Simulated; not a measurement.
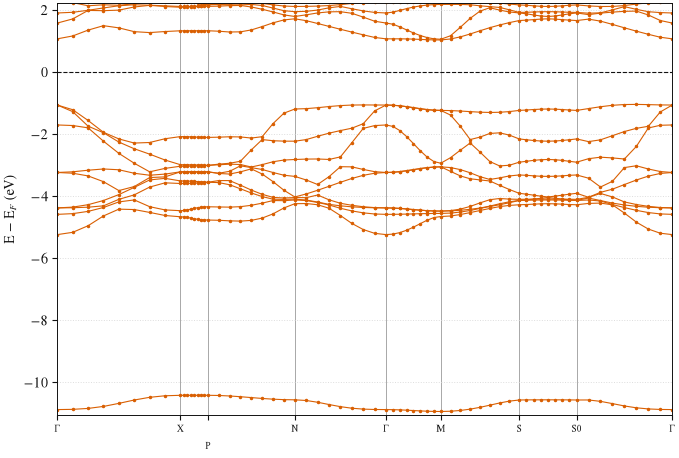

Band structure. Energies are counted from the Fermi level. The path runs straight from each named point to the next.

Question: What lattice type does the k path imply?

Answer: A body-centred tetragonal lattice: the path Γ–X–P–N–Γ–M–S–S0–Γ runs through the special points of its Brillouin zone.

The input:

```
crystal:
  lattice:
    - [-2.0565, 2.0565, 6.54]
    - [2.0565, -2.0565, 6.54]
    - [2.0565, 2.0565, -6.54]
  atoms:
    - { symbol: La, position: [0.346, 0.346, 0.0] }
    - { symbol: La, position: [0.654, 0.654, 0.0] }
    - { symbol: Te, position: [0.0, 0.0, 0.0] }
    - { symbol: O, position: [0.75, 0.25, 0.5] }
    - { symbol: O, position: [0.25, 0.75, 0.5] }
kpoints:
  mp_grid: { grid: [6, 6, 8] }
  band_path:
    path:
      - [0.0, 0.0, 0.0]
      - [0.0, 0.0, 0.5]
      - [0.25, 0.25, 0.25]
      - [0.0, 0.5, 0.0]
      - [0.0, 0.0, 0.0]
      - [0.5, 0.5, -0.5]
      - [0.2747196285, 0.7252803715, -0.2747196285]
      - [-0.2747196285, 0.2747196285, 0.2747196285]
      - [0.0, 0.0, 0.0]
    npoints: 8
scf:
  occupations: { method: fermi_dirac, width: 0.03 }
hamiltonian:
  xc: pbe
  pseudopotentials: { kind: all_electron, datasets: crystal }
output:
  forces: true
  stress: true
  eigenvalues: true
  efg: { contact_densities: true }
```

Question: What does the band structure say about the gap?

Answer: The material is gapped. The gap along this path is 2.08 eV, from the valence-band top between S0 and Γ to the conduction-band bottom at M; the smallest direct gap, at Γ, is only slightly larger at 2.13 eV.

Question: What are the direct gaps at Γ, S and P?

Answer: The direct gaps are 2.13 eV at Γ, 2.90 eV at S and 3.44 eV at P.

Question: How much do the top valence band and the lowest conduction band disperse along the path?

Answer: The top valence band spans 1.2 eV and the lowest conduction band 0.7 eV.

The atoms aren't at rest in this cell (largest force 1.0 eV/Å), so the relaxed material can differ. Spin-orbit coupling is left out, which matters for Te.

Cost: the run behind this (5 atoms in its input) took 34 s of wall time on 2 threads (processor not recorded). The program was a development build.
